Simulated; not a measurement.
**A Fermi-surface study of LaPb3 (space group Pm-3m, No. 221)**

Input

```yaml
crystal:
  lattice:
    - [4.893, 0.0, 0.0]
    - [0.0, 4.893, 0.0]
    - [0.0, 0.0, 4.893]
  atoms:
    - { symbol: La, position: [0.0, 0.0, 0.0] }
    - { symbol: Pb, position: [0.0, 0.5, 0.5] }
    - { symbol: Pb, position: [0.5, 0.0, 0.5] }
    - { symbol: Pb, position: [0.5, 0.5, 0.0] }
basis:
  ecutwfc: 420
kpoints:
  mp_grid: { grid: [8, 8, 8] }
hamiltonian:
  xc: pbe
scf:
  occupations: { method: gaussian, width: 0.05 }
output:
  forces: true
  eigenvalues: true
  eigenstates:
    nscf_kmesh: { grid: [24, 24, 24] }
    top_band: c6
    de_dk: true
    localisation: true
  stress: true
checkpoint:
  write: ck
  compress: false
  write_wavefunctions: false
  write_every: 100000
```

Launched as:

```sh
dft run input.yaml --threads 1 --pin off --max-ram 3072MiB --backend cpu --events-out ev --progress --plain --runs-dir out
```

Computed with an electronic-structure code, DFT PBE, scalar-relativistic, plane waves, PAW; levels and slopes on a dense k mesh at the converged density. No spin polarisation. Mesh 24×24×24, interpolated with the band slopes. Cell and positions as given, without relaxation.

### 1. The sheets

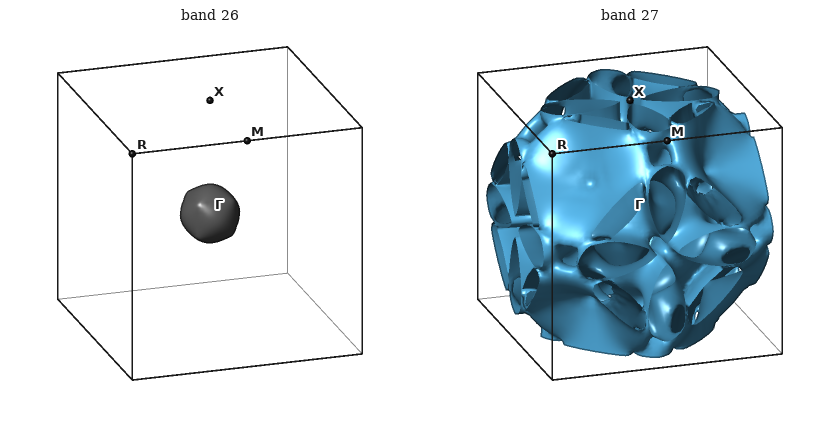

Fermi surface of this crystal. Each panel holds one band. The brighter face of a sheet looks towards empty states.

Describe the Fermi surface sheet by sheet.

Answer. Two bands cross the Fermi level; this is a three-dimensional metal. One further band (28) only grazes it, and is left out of the picture of the sheets.

Band 26: one hole pocket centred at Γ (0.80 % of the zone).
Band 27: a multiply connected open sheet, with filled and empty regions both running through the repeated zones in all directions.
The shape of the surface of band 27 changes its kind within 0.04 eV of this level, so small parts may appear, vanish, join or separate.

### 2. Speeds

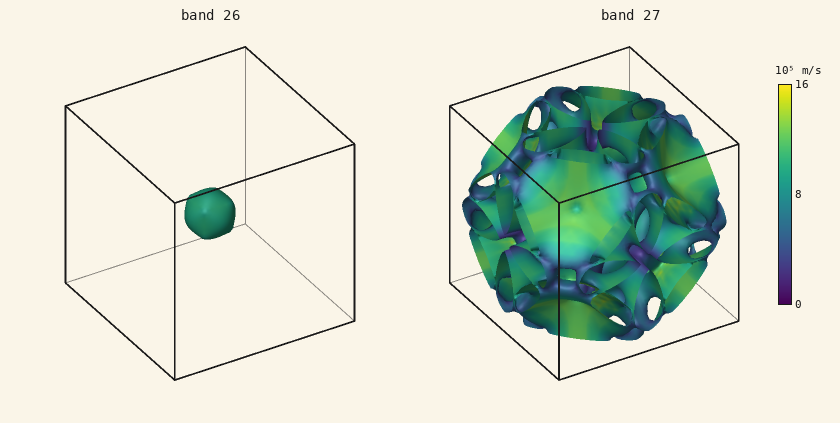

Fermi surface of this crystal, coloured by the Fermi speed.

Give the range and mean of the Fermi speed for each band.

Answer. Band 26: 9.3 to 10 × 10⁵ m/s over most of the sheet, 9.8 × 10⁵ m/s on average over states. Band 27: 3.4 to 12 × 10⁵ m/s over most of the sheet, 7.6 × 10⁵ m/s on average over states.

Which of these bands adds most to the density of states at the Fermi level?

Answer. Band 27, with 2.6 of 2.7 states/eV per cell.

### 3. Cuts and bands

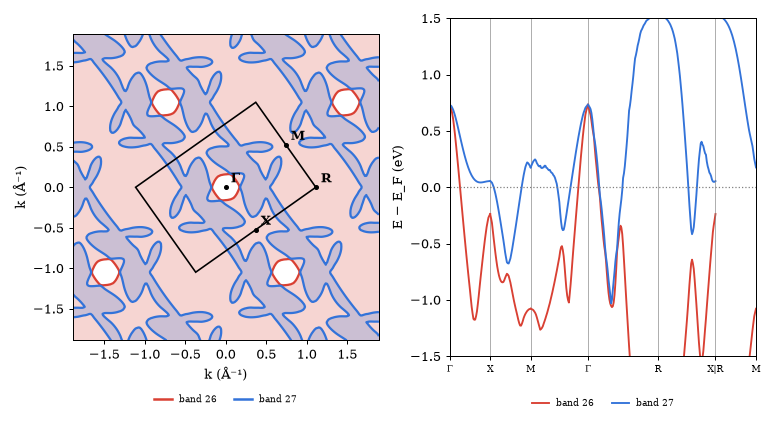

This crystal: cut through the Fermi surface in the plane through Γ, R and M, filled states shaded, and the bands that cross the Fermi level.

For each band, read its level at the labelled points (eV from the Fermi level).

Answer.
```json
{"band": "band 26", "Γ": "+0.73", "R": "below", "M": "−1.08", "X": "−0.24"}
{"band": "band 27", "Γ": "+0.73", "R": "above", "M": "+0.18", "X": "+0.06"}
```

Negative values are filled states; "above" and "below" lie outside the plotted window.

### 4. Quantum oscillations

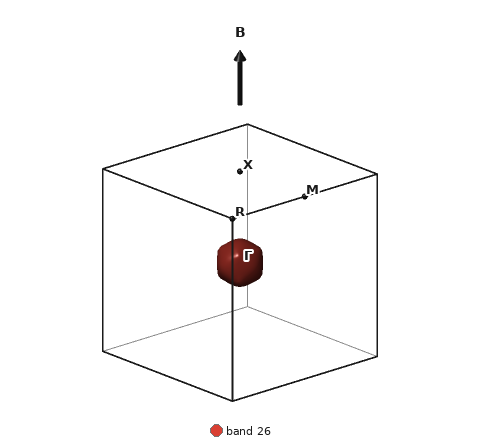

A band of this crystal with a closed pocket at the Fermi level (other bands may have more); the arrow B points along ⟨100⟩. One band is drawn. The brighter face of a sheet looks towards empty states. Conventional cell: a = 4.89 Å, b = 4.89 Å, c = 4.89 Å, α = 90.00°, β = 90.00°, γ = 90.00°.

Estimate the largest cross-section normal to ⟨100⟩, and the quantum-oscillation frequency for a field along ⟨100⟩, of the pocket of band 26 at Γ.

Answer. The hole pocket of band 26 at Γ: about 0.080 Å⁻², so F = ħA/2πe ≈ 0.84 kT; it holds 0.016 holes per cell.

Spin-orbit coupling is left out; with La and Pb it can split, shift or remove sheets. Necks and pockets thinner than about two mesh steps aren't resolved, so separate pockets may in truth be joined.

Cost: 82 s on 1 thread of Intel(R) Xeon(R) Platinum 8259CL CPU @ 2.50GHz (Skylake/Cascade Lake), on a shared host, peak memory 1.1 GiB.
